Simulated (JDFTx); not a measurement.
# TiTe2 (P-3m1) in JDFTx: settings compared

The runs below take TiTe2 through relaxation of cell and atoms, with LDA, PBEsol.

All numbers are computed with JDFTx 1.7.0 (patched build); they aren't measurements. Logs are shortened: lines on timing, memory, paths and dates and some standing lists are left out, and cuts for length are marked. The log counts tension as positive stress, the text compression.

### Step 1. Starting point

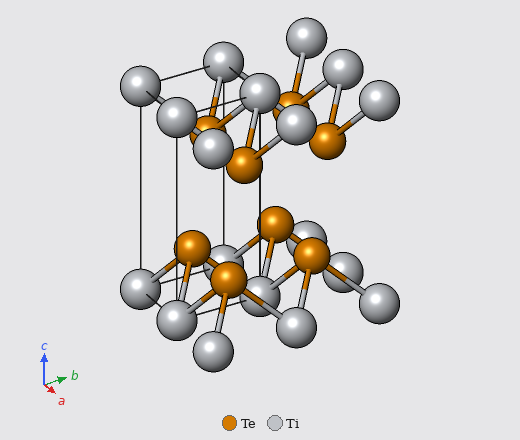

The structure, seen slightly off an axis (tellurium orange, titanium light grey).

### Step 2. Relaxation of cell and atoms, LDA

Input file TiTe2.in:

```
lattice \
    7.1374955727    -3.5687477864     0.0000000000 \
    0.0000000000     6.1812524854     0.0000000000 \
    0.0000000000     0.0000000000    12.2794403578
coords-type Lattice
ion Te     0.3333333333     0.6666666667     0.7372000000 1
ion Te     0.6666666667     0.3333333333     0.2628000000 1
ion Ti     0.0000000000     0.0000000000     0.0000000000 1

ion-species pseudo/Te.upf
ion-species pseudo/Ti.upf
elec-cutoff 42 336
elec-ex-corr lda-PW
kpoint-folding 5 5 3
elec-smearing Fermi 0.0018374661
elec-n-bands 30
electronic-SCF nIterations 100 energyDiffThreshold 1e-09
electronic-minimize nIterations 30 energyDiffThreshold 1e-7
forces-output-coords Cartesian
lattice-minimize nIterations 40 energyDiffThreshold 1e-6

dump-name run.$VAR
dump End Ecomponents EigStats BandEigs Kpoints Forces Stress ElecDensity Dtot KEdensity
```

Potentials or basis: PseudoDojo-SR-LDA-0.4.1-standard with smoothed tails.

Run with:

```bash
> jdftx -c 1 -i TiTe2.in -o TiTe2.out
```

Output:

```text
*************** JDFTx 1.7.0 (patched build) ***************

Input parsed successfully to the following command list (including defaults):

basis kpoint-dependent
coords-type Lattice
core-overlap-check vector
coulomb-interaction Periodic
davidson-band-ratio 1.1
dump End Forces ElecDensity KEdensity Dtot BandEigs EigStats Ecomponents Stress Kpoints
dump-name run.$VAR
elec-cutoff 42 336
elec-eigen-algo Davidson
elec-ex-corr lda-PW
elec-n-bands 30 1
elec-smearing Fermi 0.00183747
electronic-minimize  \
	dirUpdateScheme      FletcherReeves \
	linminMethod         DirUpdateRecommended \
	nIterations          30 \
	history              15 \
	knormThreshold       0 \
	maxThreshold         no \
	energyDiffThreshold  1e-07 \
	nEnergyDiff          2 \
	convergeAll          no \
	alphaTstart          1 \
	alphaTmin            1e-10 \
	updateTestStepSize   yes \
	alphaTreduceFactor   0.1 \
	alphaTincreaseFactor 3 \
	nAlphaAdjustMax      3 \
	wolfeEnergy          0.0001 \
	wolfeGradient        0.9 \
	abortOnFailedStep    no \
	fdTest               no
electronic-scf  \
	nIterations	100 \
	energyDiffThreshold	1e-09 \
	residualThreshold	1e-07 \
	mixFraction	0.5 \
	qMetric	0.8 \
	history	10 \
	nEigSteps	2 \
	eigDiffThreshold	1e-08 \
	mixedVariable	Density \
	qKerker	0.8 \
	qKappa	-1 \
	verbose	no \
	mixFractionMag	1.5
exchange-regularization WignerSeitzTruncated
fluid None
fluid-ex-corr lda-TF lda-PZ
fluid-gummel-loop 10 1.000000e-05
fluid-minimize  \
	dirUpdateScheme      PolakRibiere \
	linminMethod         DirUpdateRecommended \
	nIterations          100 \
	history              15 \
	knormThreshold       0 \
	maxThreshold         no \
	energyDiffThreshold  0 \
	nEnergyDiff          2 \
	convergeAll          no \
	alphaTstart          1 \
	alphaTmin            1e-10 \
	updateTestStepSize   yes \
	alphaTreduceFactor   0.1 \
	alphaTincreaseFactor 3 \
	nAlphaAdjustMax      3 \
	wolfeEnergy          0.0001 \
	wolfeGradient        0.9 \
	abortOnFailedStep    no \
	fdTest               no
fluid-solvent H2O 55.338 ScalarEOS \
	epsBulk 78.4 \
	pMol 0.92466 \
	epsInf 1.77 \
	Pvap 1.06736e-10 \
	sigmaBulk 4.62e-05 \
	Rvdw 2.61727 \
	Res 1.42 \
	tauNuc 343133 \
	poleEl 15 7 1
forces-output-coords Cartesian
ion Te   0.333333333300000   0.666666666700000   0.737200000000000 1
ion Te   0.666666666700000   0.333333333300000   0.262800000000000 1
ion Ti   0.000000000000000   0.000000000000000   0.000000000000000 1
ion-species pseudo/Te.upf
ion-species pseudo/Ti.upf
ion-width 0
ionic-minimize  \
	dirUpdateScheme      L-BFGS \
	linminMethod         DirUpdateRecommended \
	nIterations          0 \
	history              15 \
	knormThreshold       0.0001 \
	maxThreshold         no \
	energyDiffThreshold  1e-06 \
	nEnergyDiff          2 \
	convergeAll          no \
	alphaTstart          1 \
	alphaTmin            1e-10 \
	updateTestStepSize   yes \
	alphaTreduceFactor   0.1 \
	alphaTincreaseFactor 3 \
	nAlphaAdjustMax      3 \
	wolfeEnergy          0.0001 \
	wolfeGradient        0.9 \
	abortOnFailedStep    no \
	fdTest               no
kpoint   0.000000000000   0.000000000000   0.000000000000  1.00000000000000
kpoint-folding 5 5 3
latt-move-scale 1 1 1
latt-scale 1 1 1
lattice  \
	   7.137495572700000   -3.568747786400000    0.000000000000000  \
	   0.000000000000000    6.181252485400000    0.000000000000000  \
	   0.000000000000000    0.000000000000000   12.279440357800000
lattice-minimize  \
	dirUpdateScheme      L-BFGS \
	linminMethod         DirUpdateRecommended \
	nIterations          40 \
	history              15 \
	knormThreshold       0 \
	maxThreshold         no \
	energyDiffThreshold  1e-06 \
	nEnergyDiff          2 \
	convergeAll          no \
	alphaTstart          1 \
	alphaTmin            1e-10 \
	updateTestStepSize   yes \
	alphaTreduceFactor   0.1 \
	alphaTincreaseFactor 3 \
	nAlphaAdjustMax      3 \
	wolfeEnergy          0.0001 \
	wolfeGradient        0.9 \
	abortOnFailedStep    no \
	fdTest               no
lcao-params -1 1e-06 0.00183747
pcm-variant GLSSA13
perturb-minimize  \
[... 48 lines left out ...]
Will mix electronic density at each iteration.
	FillingsUpdate:  mu: +0.422971089  nElectrons: 44.000000
	FillingsUpdate:  mu: +0.422970576  nElectrons: 44.000000
SCF: Cycle:  0   F: -245.374871121038353   dF: +5.610e-11   |Residual|: 3.348e-06   |deigs|: 7.596e-10
	FillingsUpdate:  mu: +0.422971276  nElectrons: 44.000000
SCF: Cycle:  1   F: -245.374871121011012   dF: +2.734e-11   |Residual|: 4.538e-06   |deigs|: 9.326e-07
	FillingsUpdate:  mu: +0.422970884  nElectrons: 44.000000
SCF: Cycle:  2   F: -245.374871121108725   dF: -9.771e-11   |Residual|: 5.241e-07   |deigs|: 5.229e-07
	FillingsUpdate:  mu: +0.422970895  nElectrons: 44.000000
SCF: Cycle:  3   F: -245.374871121108839   dF: -1.137e-13   |Residual|: 4.742e-07   |deigs|: 1.554e-08
SCF: Converged (|Delta E|<1.000000e-09 for 2 iters).

Setting wave functions to eigenvectors of Hamiltonian
LatticeMinimize: 	Undoing step.

-------- Electronic minimization -----------
Will mix electronic density at each iteration.
	FillingsUpdate:  mu: +0.422970895  nElectrons: 44.000000
	FillingsUpdate:  mu: +0.422971064  nElectrons: 44.000000
SCF: Cycle:  0   F: -245.374871121100114   dF: +8.527e-12   |Residual|: 1.342e-06   |deigs|: 4.567e-10
	FillingsUpdate:  mu: +0.422970787  nElectrons: 44.000000
SCF: Cycle:  1   F: -245.374871121091957   dF: +8.157e-12   |Residual|: 1.811e-06   |deigs|: 3.677e-07
	FillingsUpdate:  mu: +0.422970940  nElectrons: 44.000000
SCF: Cycle:  2   F: -245.374871121109578   dF: -1.762e-11   |Residual|: 2.346e-07   |deigs|: 2.053e-07
	FillingsUpdate:  mu: +0.422970940  nElectrons: 44.000000
SCF: Cycle:  3   F: -245.374871121110118   dF: -5.400e-13   |Residual|: 3.883e-07   |deigs|: 6.178e-09
SCF: Converged (|Delta E|<1.000000e-09 for 2 iters).

Setting wave functions to eigenvectors of Hamiltonian
LatticeMinimize: 	Step failed: resetting history.
# Lattice vectors:
R =
[      6.93304     -3.46652            0  ]
[  1.60447e-12      6.00418            0  ]
[            0            0      11.9582  ]
unit cell volume = 497.787
[... 21 lines left out ...]
# Energy components:
   Eewald =     -164.0859075940492744
       EH =       64.7527740659127886
     Eloc =     -191.9021358185657675
      Enl =      -57.4017549151354203
      Exc =      -57.2528590145755203
 Exc_core =       23.3140123253085925
       KE =      137.2015210654550401
-------------------------------------
     Etot =     -245.3743498856495648
       TS =        0.0005212354605497
-------------------------------------
        F =     -245.3748711211101181

LatticeMinimize: Iter:   6  F: -245.374871121110118  |grad|_K:  8.795e-03  alpha:  1.069e-10

#--- Lowdin population analysis ---
# oxidation-state Te -0.120 -0.120
# oxidation-state Ti +0.424

-------- Electronic minimization -----------
Will mix electronic density at each iteration.
	FillingsUpdate:  mu: +0.422970940  nElectrons: 44.000000
	FillingsUpdate:  mu: +0.422452450  nElectrons: 44.000000
SCF: Cycle:  0   F: -245.374910735475737   dF: +2.043e-05   |Residual|: 2.134e-03   |deigs|: 7.363e-06
	FillingsUpdate:  mu: +0.421996992  nElectrons: 44.000000
SCF: Cycle:  1   F: -245.374892004395520   dF: +1.873e-05   |Residual|: 3.669e-03   |deigs|: 6.103e-04
	FillingsUpdate:  mu: +0.422276145  nElectrons: 44.000000
[... 5 further cycles ...]
SCF: Cycle:  7   F: -245.374942964639956   dF: -4.417e-10   |Residual|: 1.936e-06   |deigs|: 1.239e-06
	FillingsUpdate:  mu: +0.422279417  nElectrons: 44.000000
SCF: Cycle:  8   F: -245.374942964731588   dF: -9.163e-11   |Residual|: 7.697e-07   |deigs|: 6.514e-08
[... 588 lines left out ...]
# Energy components:
   Eewald =     -164.5795633938416529
       EH =       64.1035630686808702
     Eloc =     -190.7317236174149002
      Enl =      -57.4091488037871400
      Exc =      -57.2358527467309912
 Exc_core =       23.3140123044764103
       KE =      137.1640051099560935
-------------------------------------
     Etot =     -245.3747080786613139
       TS =        0.0004996795512039
-------------------------------------
        F =     -245.3752077582125253

LatticeMinimize: Iter:  16  F: -245.375207758212525  |grad|_K:  1.696e-04  alpha:  1.000e+00  linmin: -1.520e-01
LatticeMinimize: Converged (|Delta F|<1.000000e-06 for 2 iters).

#--- Lowdin population analysis ---
# oxidation-state Te -0.131 -0.131
# oxidation-state Ti +0.445

Dumping 'run.eigStats' ...
	eMin: -1.663680 at state 0 ( [ +0.000000 +0.000000 +0.000000 ] spin 0 )
	HOMO: +0.417222 at state 2 ( [ +0.000000 +0.200000 +0.000000 ] spin 0 )
	mu  : +0.419190
	LUMO: +0.421571 at state 6 ( [ +0.000000 +0.400000 +0.333333 ] spin 0 )
	eMax: +0.716188 at state 0 ( [ +0.000000 +0.000000 +0.000000 ] spin 0 )
	HOMO-LUMO gap: +0.004349
	Optical gap  : +0.012551 at state 2 ( [ +0.000000 +0.200000 +0.000000 ] spin 0 )
Done!
[note: the HOMO, LUMO and gaps printed at the end count levels as full or empty at half filling, so they show a gap where a level is partly filled]
```

Wall time 22 min (1 thread of Intel Xeon at 2.70GHz, shared host); peak memory 0.2 GiB.

What came out:

| Quantity | Value |
| --- | --- |
| Free energy | -6676.9996 eV |
| Relaxed volume | 24.76 Å³/atom |
| Relaxed cell | a = 3.694 Å, b = 3.694 Å, c = 6.285 Å, α = 90.00°, β = 90.00°, γ = 120.00° |
| Space group after relaxing (to 0.05 Å) | P-3m1 (No. 164) |
| Energy gained by relaxing | 23.0 meV/atom |
| Ionic steps | 17 |
| Pressure after relaxing | 0.0 GPa |
| Largest force after relaxing | 0.006 eV/Å |
| Band gap on the k mesh | none (metal or under the smearing width) |
| Loewdin charges | Te -0.13; Ti +0.45 e |

Forces in eV/Å, atoms in the order of the input:
```
Te   0.000  0.000  0.006
Te   0.000  0.000 -0.006
Ti   0.000  0.000  0.000
```

Step by step:
```tsv
step	energy change (eV)	largest force (eV/Å)	pressure (GPa)	volume (Å³)
1	0.0000	0.3415	-4.00	80.28
2	-0.0086	0.2842	-3.70	80.01
3	-0.0437	0.0418	-1.79	78.20
4	-0.0530	0.1344	-0.97	77.18
5	-0.0597	0.2075	-0.03	75.88
6	-0.0602	0.2505	1.35	73.79
7	-0.0597	0.2610	1.40	73.76
8	-0.0617	0.2221	1.21	73.84
9	-0.0672	0.0495	0.33	74.24
10	-0.0678	0.0149	0.12	74.36
11	-0.0682	0.0085	0.04	74.41
12	-0.0686	0.0183	0.03	74.42
13	-0.0687	0.0346	0.14	74.28
14	-0.0688	0.0247	0.12	74.19
15	-0.0688	0.0053	0.07	74.13
16	-0.0689	0.0068	0.03	74.19
17	-0.0689	0.0058	-0.01	74.27
```

Final structure:
```yaml
crystal:
  lattice:
    - [3.69389, 0.00000, 0.00000]
    - [-1.84694, 3.19900, 0.00000]
    - [0.00000, 0.00000, 6.28483]
  atoms:
    - { symbol: Te, position: [0.33333, 0.66667, 0.73183] }
    - { symbol: Te, position: [0.66667, 0.33333, 0.26817] }
    - { symbol: Ti, position: [0.00000, 0.00000, 0.00000] }
```

Levels at points of the mesh, in eV from the Fermi level:
| k point | band 20 | band 21 | band 22 | band 23 | band 24 | band 25 |
| --- | --- | --- | --- | --- | --- | --- |
| (0.00, 0.00, 0.00) | 0.32 | 0.46 | 0.46 | 0.92 | 1.31 | 1.31 |

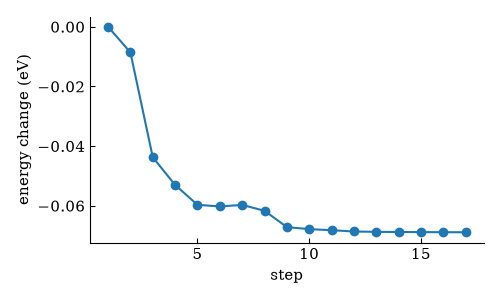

Energy along the run.

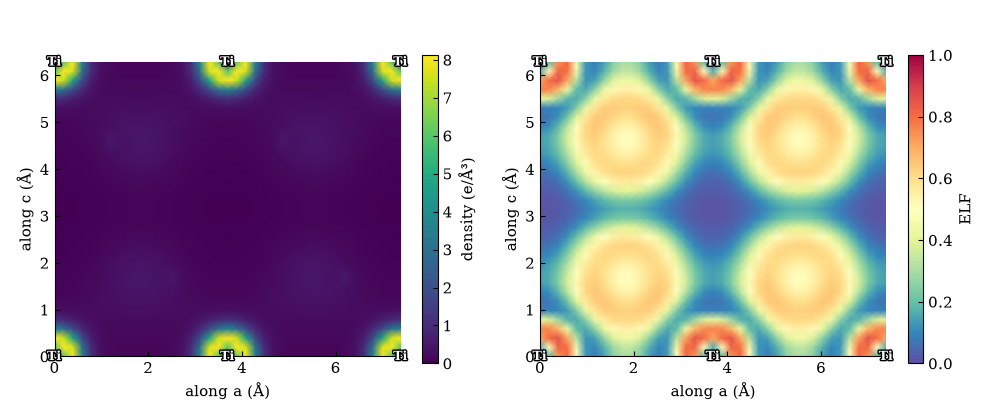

Density (left) and ELF (right) in the ac plane at y = 0.000 (fractional), which holds Ti. Only atoms in the plane are labelled. Both are smooth pseudo-fields of the valence electrons: close to the nuclei they are not physical.

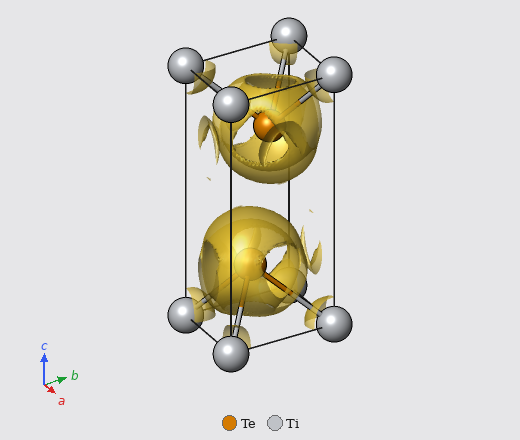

Surface of ELF = 0.62, just under the lower of the main maxima, in one cell; it is cut at the cell's faces.

Maxima of ELF: 0.71 beside Te, off the lines to its neighbours, 1.3 Å from Te; 0.68 on the Te–Ti line, 1.2 Å from Te; 0.49 in the shell around Te, 0.5 Å from Te.

Caveat: the k mesh is coarse (spacing up to 0.38 Å⁻¹), so the values aren't converged; the plane waves are those of the starting cell, so after so large a change of volume the result is rough. LDA usually gives volumes a few per cent too small.

### Step 3. Relaxation of cell and atoms, PBEsol

TiTe2.in, as its differences from that of step 2:

```diff
@@ -4,5 +4,5 @@
     0.0000000000     0.0000000000    12.2794403578
-coords-type Lattice
-ion Te     0.3333333333     0.6666666667     0.7372000000 1
-ion Te     0.6666666667     0.3333333333     0.2628000000 1
+coords-type Cartesian
+ion Te    -0.0000000004     4.1208349905     9.0524034318 1
+ion Te     3.5687477867     2.0604174949     3.2270369260 1
 ion Ti     0.0000000000     0.0000000000     0.0000000000 1
@@ -12,3 +12,3 @@
 elec-cutoff 42 336
-elec-ex-corr lda-PW
+elec-ex-corr gga-PBEsol
 kpoint-folding 5 5 3
```

Potentials or basis: PseudoDojo-SR-PBEsol-0.4.1-standard with smoothed tails.

Run with:

```bash
> jdftx -c 1 -i TiTe2.in -o TiTe2.out
```

Run time: 18 min. Hardware: 1 thread of Intel Xeon at 2.70GHz, shared host; peak memory 0.22 GiB.

It converged, with:

```yaml
Free_energy: -6668.4545 eV
Relaxed_volume: 25.57 Å³/atom
Relaxed_cell: a = 3.725 Å, b = 3.725 Å, c = 6.384 Å, α = 90.00°, β = 90.00°, γ = 120.00°
Space_group_after_relaxing_to_0.05_Å: P-3m1 (No. 164)
Energy_gained_by_relaxing: 7.0 meV/atom
Ionic_steps: 14
Pressure_after_relaxing: 0.0 GPa
Band_gap_on_the_k_mesh: none (metal or under the smearing width)
Loewdin_charges: Te -0.14; Ti +0.48 e
```

Forces in eV/Å, atoms in the order of the input:
```
Te   0.000  0.000 -0.003
Te   0.000  0.000  0.003
Ti   0.000  0.000  0.000
```

Step by step:
| step | energy change (eV) | largest force (eV/Å) | pressure (GPa) | volume (Å³) |
| --- | --- | --- | --- | --- |
| 1 | 0.0000 | 0.1564 | -2.15 | 80.28 |
| 2 | -0.0063 | 0.0701 | -1.67 | 79.85 |
| 3 | -0.0133 | 0.0492 | -0.87 | 79.00 |
| 4 | -0.0164 | 0.0914 | -0.41 | 78.35 |
| 5 | -0.0186 | 0.1323 | 0.28 | 77.27 |
| 6 | -0.0188 | 0.1305 | 0.48 | 76.88 |
| 7 | -0.0192 | 0.0987 | 0.61 | 76.42 |
| 8 | -0.0201 | 0.0909 | -0.21 | 76.58 |
| 9 | -0.0209 | 0.0191 | 0.00 | 76.68 |
| 10 | -0.0210 | 0.0023 | 0.04 | 76.74 |
| 11 | -0.0210 | 0.0001 | 0.02 | 76.76 |
| 12 | -0.0210 | 0.0031 | 0.00 | 76.78 |
| 13 | -0.0211 | 0.0065 | 0.02 | 76.75 |
| 14 | -0.0211 | 0.0026 | 0.01 | 76.71 |

Final structure:
```cif
data_structure
_symmetry_space_group_name_H-M 'P 1'
_symmetry_Int_Tables_number 1
_cell_length_a 3.7250
_cell_length_b 3.7250
_cell_length_c 6.3838
_cell_angle_alpha 90.000
_cell_angle_beta 90.000
_cell_angle_gamma 120.000
_cell_volume 76.71
loop_
_atom_site_label
_atom_site_type_symbol
_atom_site_fract_x
_atom_site_fract_y
_atom_site_fract_z
_atom_site_occupancy
Te1 Te 0.33333 0.66667 0.73354 1
Te2 Te 0.66667 0.33333 0.26646 1
Ti1 Ti 0.00000 0.00000 0.00000 1
```

Levels at points of the mesh, in eV from the Fermi level:
| k point | band 20 | band 21 | band 22 | band 23 | band 24 | band 25 |
| --- | --- | --- | --- | --- | --- | --- |
| (0.00, 0.00, 0.00) | 0.34 | 0.47 | 0.47 | 0.78 | 1.25 | 1.25 |

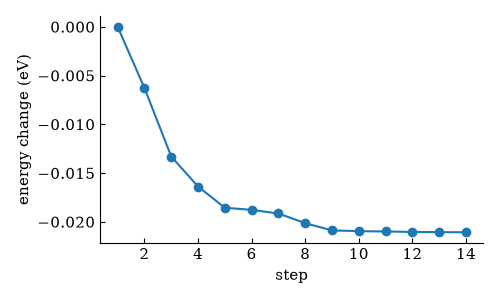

Energy along the run.

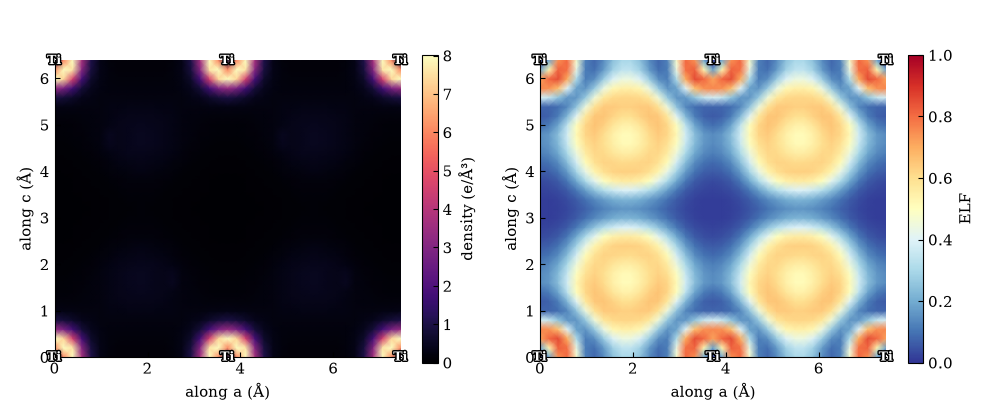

Density (left) and ELF (right) in the ac plane at y = 0.000 (fractional), which holds Ti. Only atoms in the plane are labelled. Both are smooth pseudo-fields of the valence electrons: close to the nuclei they are not physical.

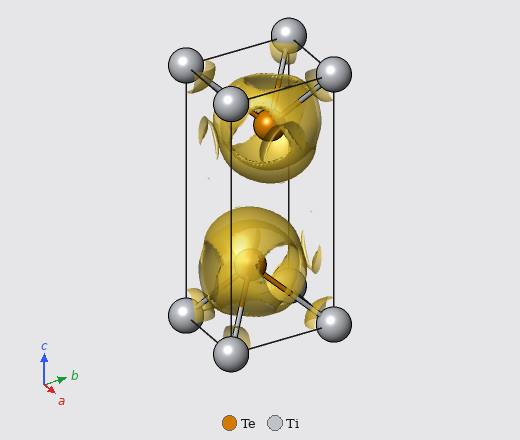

Surface of ELF = 0.63, just under the lower of the main maxima, in one cell; it is cut at the cell's faces.

The highest ELF values outside the cores: 0.72 beside Te, off the lines to its neighbours, 1.3 Å from Te; 0.69 on the Te–Ti line, 1.2 Å from Te; 0.49 in the shell around Te, 0.5 Å from Te.

Caveat: the k mesh is coarse (spacing up to 0.38 Å⁻¹), so the values aren't converged; this functional lacks dispersion, which binds the layers, so the pressure and a relaxed spacing across them are unreliable. Spin-orbit coupling is left out, which matters for the levels of Te.
